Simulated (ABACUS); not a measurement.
**Geometry relaxation of Re (part 1 of 2)**

System: Re (P6₃/mmc, 2 atoms in the cell).
Method: Kohn-Sham DFT of a periodic cell, BLYP, GBRV ultrasoft 1.5 PBE, no spin polarisation (ABACUS 3.10.1).

The structure derives from an entry of the Crystallography Open Database.

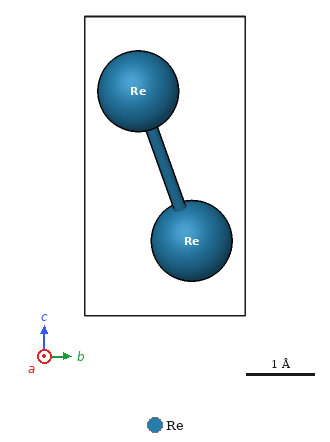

Fig. 1: The structure as given in the input (ball-and-stick view of the cell of the calculation, along the a axis). Near neighbours in the crystal (not all of them lie inside the picture): Re has 12 Re at 2.74 to 2.76 Å.

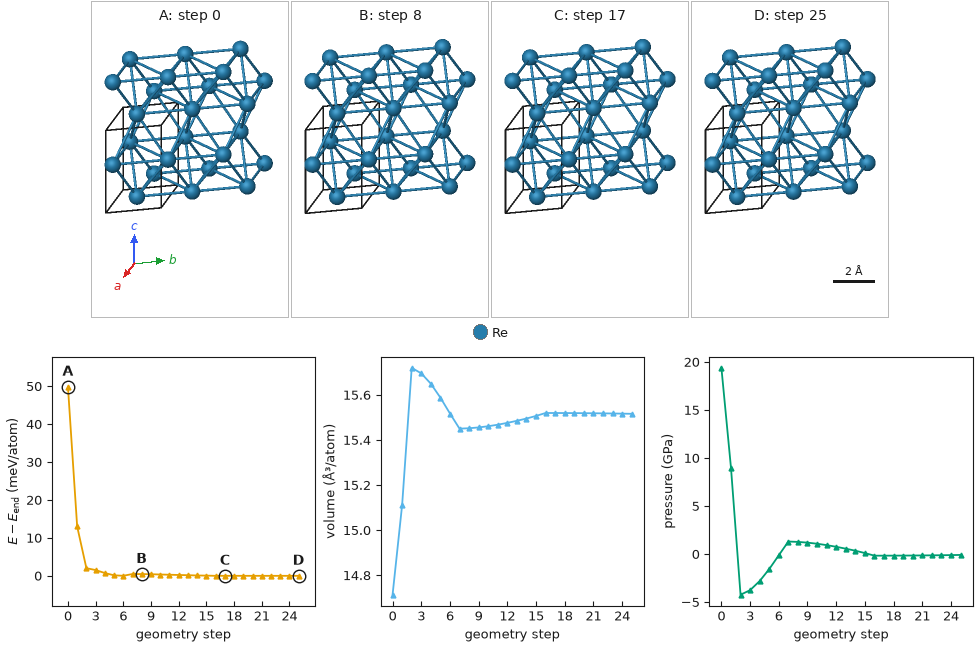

Fig. 2: Frames of the relaxation (ball-and-stick view of the cell of the calculation, repeated 2 × 3 × 2, seen at an oblique angle) above the curves, on which the letters mark them (steps are counted from 0).

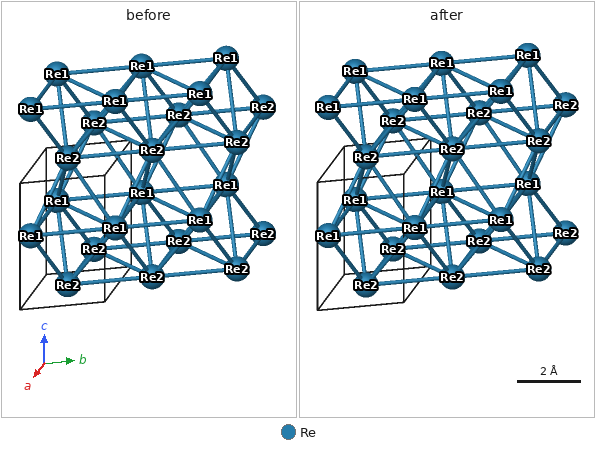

Fig. 3: Before (left) and after (right) the relaxation, at one scale (ball-and-stick view of the cell of the calculation, repeated 2 × 3 × 2, seen at an oblique angle). The atoms keep their places relative to the cell (all moves are under 0.005 Å). The drawn cell changes as follows: a = b 2.761 → 2.816 Å (+2.0 %), c 4.458 → 4.520 Å (+1.4 %); the volume changes by +5.5 %. Among the contacts that change: Re1–Re1 2.761 → 2.816 Å, Re1–Re2 2.740 → 2.784 Å. The space group stays P6_3/mmc (No. 194). After 25 geometry steps the energy has fallen by 49.9 meV per atom. All forces vanish by symmetry, so only the cell relaxes. Pressure: 19.39 GPa at the start and −0.08 GPa at the end. (Atoms are counted from 1 in the order of the input.)

The input that produced these results follows, with the program's output.

### Input file
```python
"""Relaxation by an ASE optimiser with ABACUS as a small file-based calculator."""
import re
import subprocess
import numpy as np
from ase.calculators.calculator import Calculator, all_changes
from ase.filters import FrechetCellFilter
from ase.io import read
from ase.optimize import FIRE
from ase.stress import full_3x3_to_voigt_6_stress
from ase.units import Bohr, GPa

atoms = read("POSCAR")
atoms = atoms[(-atoms.numbers).argsort(kind="stable")]  # ABACUS lists atoms element by element
pseudo = {'Re': 're_pbe_v1.2.uspp.F.UPF'}
orbital = {}
magmoms = None
kmesh = [9, 9, 5]
params = {
    'suffix': 'Re',
    'calculation': 'scf',
    'basis_type': 'pw',
    'pseudo_dir': './',
    'symmetry': 1,
    'dft_functional': 'GGA_X_B88+GGA_C_LYP',
    'ecutwfc': 40,
    'pseudo_rcut': 10,
    'nspin': 1,
    'nbands': 19,
    'ks_solver': 'dav',
    'smearing_method': 'fd',
    'smearing_sigma': 0.00367493,
    'scf_thr': 1e-08,
    'scf_nmax': 100,
    'mixing_type': 'broyden',
    'mixing_beta': 0.7,
    'cal_force': 1,
    'cal_stress': 1,
    'ecutrho': 320,
    'kpar': 4,
}


def write_input(atoms):
    symbols = atoms.get_chemical_symbols()
    elements = list(dict.fromkeys(symbols))
    lines = ["ATOMIC_SPECIES"] + [f"{e} {atoms.get_masses()[symbols.index(e)]:.4f} {pseudo[e]}" for e in elements]
    if orbital:
        lines += ["", "NUMERICAL_ORBITAL"] + [orbital[e] for e in elements]
    lines += ["", "LATTICE_CONSTANT", f"{1 / Bohr:.10f}", "", "LATTICE_VECTORS"]
    lines += [" ".join(f"{x:.10f}" for x in v) for v in atoms.cell]
    lines += ["", "ATOMIC_POSITIONS", "Direct"]
    for e in elements:
        lines += ["", e, "0.0", str(symbols.count(e))]
        for i, p in enumerate(atoms.get_scaled_positions(wrap=False)):
            if symbols[i] == e:
                mag = "" if magmoms is None else " mag " + " ".join(str(x) for x in (magmoms[i] if isinstance(magmoms[i], list) else [magmoms[i]]))
                lines.append(" ".join(f"{x:.10f}" for x in p) + " 1 1 1" + mag)
    open("STRU", "w").write("\n".join(lines) + "\n")
    open("KPT", "w").write("K_POINTS\n0\nGamma\n%d %d %d 0 0 0\n" % tuple(kmesh))
    open("INPUT", "w").write("INPUT_PARAMETERS\n" + "".join(f"{k:<20s}{v}\n" for k, v in params.items()))


class Abacus(Calculator):
    implemented_properties = ["energy", "free_energy", "forces", "stress"]

    def calculate(self, atoms=None, properties=("energy",), system_changes=all_changes):
        super().calculate(atoms, properties, system_changes)
        write_input(self.atoms)
        subprocess.run(['mpirun', '-np', '4', 'abacus'], check=True)
        log = open("OUT.Re/running_scf.log").read()
        if "charge density convergence is achieved" not in log:
            raise RuntimeError("SCF not converged")
        rows = lambda title, n: np.array([l.split()[-3:] for l in log.split(title)[-1].split("\n")[2:2 + n]], float)
        energy = float(re.findall(r"FINAL_ETOT_IS (\S+)", log)[-1])
        stress = -rows("TOTAL-STRESS", 3) / 10 * GPa  # ABACUS prints kbar, compression positive
        self.results = dict(energy=energy, free_energy=energy, forces=rows("TOTAL-FORCE", len(self.atoms)), stress=full_3x3_to_voigt_6_stress(stress))


atoms.calc = Abacus()
opt = FIRE(FrechetCellFilter(atoms), logfile="opt.log", trajectory="relax.traj")
print("optimiser converged:", opt.run(fmax=0.01, steps=60))
```

### File POSCAR
```
Re
1.0
    2.7608000000      0.0000000000      0.0000000000
   -1.3804000000      2.3909229348      0.0000000000
    0.0000000000      0.0000000000      4.4582000000
Re
2
Direct
    0.6666666667      0.3333333333      0.7500000000
    0.3333333333      0.6666666667      0.2500000000
```

### File INPUT
```
INPUT_PARAMETERS
suffix              Re
calculation         scf
basis_type          pw
pseudo_dir          ./
symmetry            1
dft_functional      GGA_X_B88+GGA_C_LYP
ecutwfc             40
pseudo_rcut         10
nspin               1
nbands              19
ks_solver           dav
smearing_method     fd
smearing_sigma      0.00367493
scf_thr             1e-08
scf_nmax            100
mixing_type         broyden
mixing_beta         0.7
cal_force           1
cal_stress          1
ecutrho             320
kpar                4
```

### File STRU
```
ATOMIC_SPECIES
Re 186.2070 re_pbe_v1.2.uspp.F.UPF

LATTICE_CONSTANT
1.8897261258

LATTICE_VECTORS
2.8156020587 -0.0000000000 0.0000000000
-1.4078010294 2.4383829098 0.0000000000
0.0000000000 0.0000000000 4.5200831737

ATOMIC_POSITIONS
Direct

Re
0.0
2
0.6666666667 0.3333333333 0.7500000000 1 1 1
0.3333333333 0.6666666667 0.2500000000 1 1 1
```

### File KPT
```
K_POINTS
0
Gamma
9 9 5 0 0 0
```

Launch command:
```bash
OMP_NUM_THREADS=1 python run_abacus.py > log
```

### What the program printed
```
ABACUS v3.10.1

               Atomic-orbital Based Ab-initio Computation at UStc

 ------------------------------------------------------------------------------------

 READING GENERAL INFORMATION
                           global_out_dir = OUT.Re/
                           global_in_card = INPUT
                               pseudo_dir = ./
                              orbital_dir =
                                    DSIZE = 4
                                    GSIZE = 1

 READING UNITCELL INFORMATION
                                    ntype = 1
                  lattice constant (Bohr) = 1.88973
              lattice constant (Angstrom) = 1

 READING ATOM TYPE 1
                               atom label = Re
                      L=0, number of zeta = 1
                      L=1, number of zeta = 1
                      L=2, number of zeta = 1
             number of atom for this type = 2

                        TOTAL ATOM NUMBER = 2
DIRECT COORDINATES
    atom                   x                   y                   z     mag                  vx                  vy                  vz
taud_Re1            0.6666666667        0.3333333333        0.7500000000  0.0000        0.0000000000        0.0000000000        0.0000000000
taud_Re2            0.3333333333        0.6666666667        0.2500000000  0.0000        0.0000000000        0.0000000000        0.0000000000

                          Volume (Bohr^3) = 209.419
                             Volume (A^3) = 31.0327

 Lattice vectors: (Cartesian coordinate: in unit of a_0)
              +2.8156                  -0                  +0
              -1.4078            +2.43838                  +0
                   +0                  +0            +4.52008
 Reciprocal vectors: (Cartesian coordinate: in unit of 2 pi/a_0)
            +0.355164           +0.205054                  -0
                   +0           +0.410108                  -0
                   -0                  -0           +0.221235
 The esolver type has been set to : ksdft_pw

                PAO radial cut off (Bohr) = 10

 Read in pseudopotential file is re_pbe_v1.2.uspp.F.UPF
                     pseudopotential type = US
          exchange-correlation functional = PBE
                 nonlocal core correction = 1
                        valence electrons = 15
                                     lmax = 3
                           number of zeta = 5
                     number of projectors = 8
                           L of projector = 0
                           L of projector = 0
                           L of projector = 1
                           L of projector = 1
                           L of projector = 2
                           L of projector = 2
                           L of projector = 3
                           L of projector = 3
 XC functional updated to : GGA_X_B88+GGA_C_LYP
          exchange-correlation functional = GGA_X_B88+GGA_C_LYP
     initial pseudo atomic orbital number = 26

 SETUP THE ELECTRONS NUMBER
            electron number of element Re = 15
      total electron number of element Re = 30
            AUTOSET number of electrons:  = 30
                           occupied bands = 15
                                   NBANDS = 19
                                   NLOCAL = 18

%%%%%%%%%%%%%%%%%%%%%%%%%%%%%%%%%%%%%%%%%%%%%%%%%%%%%%%%%%%%%%%%%%%%%%%%%%%%%%%%%%%%%%%%%%%%%%%%%%%%%%%%%%
 Warning: the number of valence electrons in pseudopotential > 7 for Re: [Xe] 4f14 5d5 6s2
 Pseudopotentials with additional electrons can yield (more) accurate outcomes, but may be less efficient.
 If you're confident that your chosen pseudopotential is appropriate, you can safely ignore this warning.
%%%%%%%%%%%%%%%%%%%%%%%%%%%%%%%%%%%%%%%%%%%%%%%%%%%%%%%%%%%%%%%%%%%%%%%%%%%%%%%%%%%%%%%%%%%%%%%%%%%%%%%%%%

 SETUP THE PLANE WAVE BASIS
 energy cutoff for charge/potential (unit:Ry) = 160
            fft grid for charge/potential = [ 24, 24, 36 ]
                        fft grid division = [ 1, 1, 1 ]
        big fft grid for charge/potential = [ 32, 32, 50 ]
                                     nbxx = 51200
                                     nrxx = 20736

 SETUP PLANE WAVES FOR CHARGE/POTENTIAL
                    number of plane waves = 7139
                         number of sticks = 313

 PARALLEL PW FOR CHARGE/POTENTIAL
     PROC   COLUMNS(POT)             PW
        1            313           7139
 --------------- sum -------------------
        1            313           7139
                            number of |g| = 410
                                  max |g| = 14.4064
                                  min |g| = 0

 energy cutoff for dense charge/potential (unit:Ry) = 320
      fft grid for dense charge/potential = [ 32, 32, 50 ]
                                     nrxx = 51200

 SETUP PLANE WAVES FOR dense CHARGE/POTENTIAL
                    number of plane waves = 20257
                         number of sticks = 637

 PARALLEL PW FOR dense CHARGE/POTENTIAL
     PROC   COLUMNS(POT)             PW
        1            637          20257
 --------------- sum -------------------
        1            637          20257
                            number of |g| = 1021
                                  max |g| = 28.9377
                                  min |g| = 0

----------- Double Check Mixing Parameters Begin ------------
mixing_type: broyden
mixing_beta: 0.7
mixing_gg0: 1
mixing_gg0_min: 0.1
mixing_ndim: 8
----------- Double Check Mixing Parameters End ------------

 LATTICE VECTORS: (CARTESIAN COORDINATE: IN UNIT OF A0)
              +2.8156                  -0                  +0
              -1.4078            +2.43838                  +0
                   +0                  +0            +4.52008
                       right hand lattice = 1
                                   NORM_A = 2.8156
                                   NORM_B = 2.8156
                                   NORM_C = 4.52008
                           ALPHA (DEGREE) = 90
                           BETA  (DEGREE) = 90
                           GAMMA (DEGREE) = 120

 The lattice vectors have been changed (STRU_SIMPLE.cif)

(for optimal symmetric configuration:)
                             BRAVAIS TYPE = 4
                     BRAVAIS LATTICE NAME = 04. Hexagonal cell
                                    ibrav = 4
                                    IBRAV = 4
                                  BRAVAIS = HEXAGONAL CELL
                       LATTICE CONSTANT A = 2.8156
                                C/A RATIO = 1.60537
Original cell was already a primitive cell.
                        ROTATION MATRICES = 24
              PURE POINT GROUP OPERATIONS = 12
                   SPACE GROUP OPERATIONS = 24
                                       C2 = 3
                                       C3 = 2
                                       C4 = 0
                                       C6 = 0
                                       S1 = 3
                                       S3 = 0
                                       S4 = 0
                                       S6 = 2
                              POINT GROUP = D_3d
                                       C2 = 7
                                       C3 = 2
                                       C4 = 0
                                       C6 = 2
                                       S1 = 7
                                       S3 = 2
                                       S4 = 0
                                       S6 = 2
               POINT GROUP IN SPACE GROUP = D_6h

 SETUP K-POINTS
                                    nspin = 1
                   Input type of k points = Monkhorst-Pack(Gamma)
                                   nkstot = 405
                       right hand lattice = 1
(for reciprocal lattice: )
                             BRAVAIS TYPE = 4
                     BRAVAIS LATTICE NAME = 04. Hexagonal cell
                                    ibrav = 4
                       right hand lattice = 1
(for k-lattice: )
                             BRAVAIS TYPE = 4
                     BRAVAIS LATTICE NAME = 04. Hexagonal cell
                                    ibrav = 4
                       right hand lattice = 1
                        ROTATION MATRICES = 24
                               nkstot_ibz = 36
K-POINTS REDUCTION ACCORDING TO SYMMETRY
     IBZ    DIRECT_X    DIRECT_Y    DIRECT_Z  WEIGHT  ibz2bz
       1  0.00000000  0.00000000  0.00000000  0.0025       0
       2 -0.11111111  0.11111111  0.00000000  0.0148       1
       3 -0.22222222  0.22222222  0.00000000  0.0148       2
       4 -0.33333333  0.33333333  0.00000000  0.0148       3
       5 -0.44444444  0.44444444  0.00000000  0.0148       4
       6 -0.11111111  0.22222222  0.00000000  0.0148      10
       7 -0.22222222  0.33333333  0.00000000  0.0296      11
       8 -0.33333333  0.44444444  0.00000000  0.0296      12
       9  0.44444444  0.44444444  0.00000000  0.0148      13
      10 -0.22222222  0.44444444  0.00000000  0.0148      20
      11  0.44444444  0.33333333  0.00000000  0.0296      21
      12  0.33333333  0.33333333  0.00000000  0.0049      30
      13  0.00000000  0.00000000  0.20000000  0.0049      81
      14 -0.11111111  0.11111111  0.20000000  0.0296      82
      15 -0.22222222  0.22222222  0.20000000  0.0296      83
      16 -0.33333333  0.33333333  0.20000000  0.0296      84
      17 -0.44444444  0.44444444  0.20000000  0.0296      85
      18 -0.11111111  0.22222222  0.20000000  0.0296      91
      19 -0.22222222  0.33333333  0.20000000  0.0593      92
      20 -0.33333333  0.44444444  0.20000000  0.0593      93
      21  0.44444444  0.44444444  0.20000000  0.0296      94
      22 -0.22222222  0.44444444  0.20000000  0.0296     101
      23  0.44444444  0.33333333  0.20000000  0.0593     102
      24  0.33333333  0.33333333  0.20000000  0.0099     111
      25  0.00000000  0.00000000  0.40000000  0.0049     162
      26 -0.11111111  0.11111111  0.40000000  0.0296     163
      27 -0.22222222  0.22222222  0.40000000  0.0296     164
      28 -0.33333333  0.33333333  0.40000000  0.0296     165
      29 -0.44444444  0.44444444  0.40000000  0.0296     166
      30 -0.11111111  0.22222222  0.40000000  0.0296     172
[... 6 further k points ...]

                               nkstot now = 36
[... K-POINTS DIRECT COORDINATES: 36 rows ...]

           k-point number in this process = 9
       minimum distributed K point number = 9
[... stars of the k points ...]

[... K-POINTS CARTESIAN COORDINATES: 9 rows ...]

[... K-POINTS DIRECT COORDINATES: 9 rows ...]

 SETUP PLANE WAVES FOR WAVE FUNCTIONS
     energy cutoff for wavefunc (unit:Ry) = 40
              fft grid for wave functions = [ 24, 24, 36 ]
                    number of plane waves = 1413
                         number of sticks = 109

 PARALLEL PW FOR WAVE FUNCTIONS
     PROC   COLUMNS(POT)             PW
        1            109           1413
 --------------- sum -------------------
        1            109           1413

 SETUP NONLOCAL PSEUDOPOTENTIALS IN PLANE WAVE BASIS
 Re non-local projectors:
 projector 1 L=0
 projector 2 L=0
 projector 3 L=1
 projector 4 L=1
 projector 5 L=2
 projector 6 L=2
 projector 7 L=3
 projector 8 L=3
      TOTAL NUMBER OF NONLOCAL PROJECTORS = 64

 Init Non-Local PseudoPotential table :
 Init Non-Local-Pseudopotential done.

                                     npwx = 905

 Make real space PAO into reciprocal space.
       max mesh points in Pseudopotential = 819
     dq(describe PAO in reciprocal space) = 0.01
                                    max q = 763

 number of pseudo atomic orbitals for Re is 5
WARNING: norm of atomic wavefunction # 4 of atomic type Re is 0.99999, renormalized
WARNING: norm of atomic wavefunction # 5 of atomic type Re is 0.998782, renormalized

 -------------------------------------------
 SELF-CONSISTENT
 -------------------------------------------
                                 init_chg = atomic

 PW ALGORITHM --------------- ION=   1  ELEC=   1--------------------------------

 Density error is 0.364512110625
                          Error Threshold = 0.01
```
